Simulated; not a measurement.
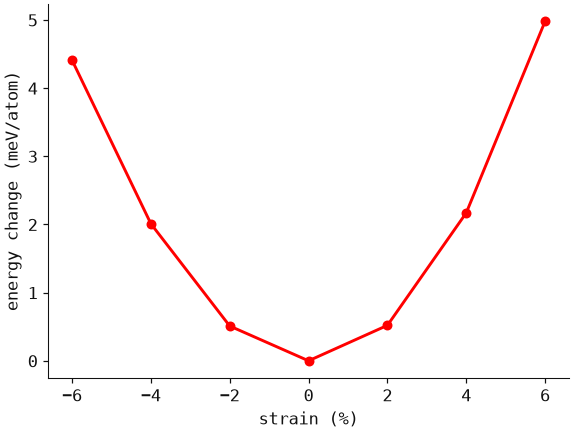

The plot gives the computed energy change against strain.

Method: energy, stress and cell of a relaxed crystal along a series of strains, atoms and what the cell freedom names relaxed within the symmetry; stress is positive in compression; plane waves with PAW datasets, Γ-centred k mesh; energies extrapolated to zero smearing. Level: PBEsol, no spin polarisation.

For which of these solids was it computed?
A. Sr, P6_3/mmc (No. 194), 52.4 Å³/atom, strain kind shear ca
B. Ta₂Si, I4/mcm (No. 140), 15.8 Å³/atom, strain kind clamped c
C. SrC₂, C2/c (No. 15), 18.7 Å³/atom, strain kind uniaxial c

C, SrC₂: energy change from 0.00 meV/atom to 4.98 meV/atom. The others give: Ta₂Si, energy change from 0.00 meV/atom to 16.89 meV/atom; Sr, energy change from 0.00 meV/atom to 3.84 meV/atom.

Run times: 18 of the runs behind this (inputs of 2 to 12 atoms) took 7.7 s to 5.5 min of wall time each (median 2.5 min), on one thread of Arm Neoverse V1 or Intel Xeon Platinum 8259CL (Skylake/Cascade Lake). The hosts were shared, and the program was a development build.
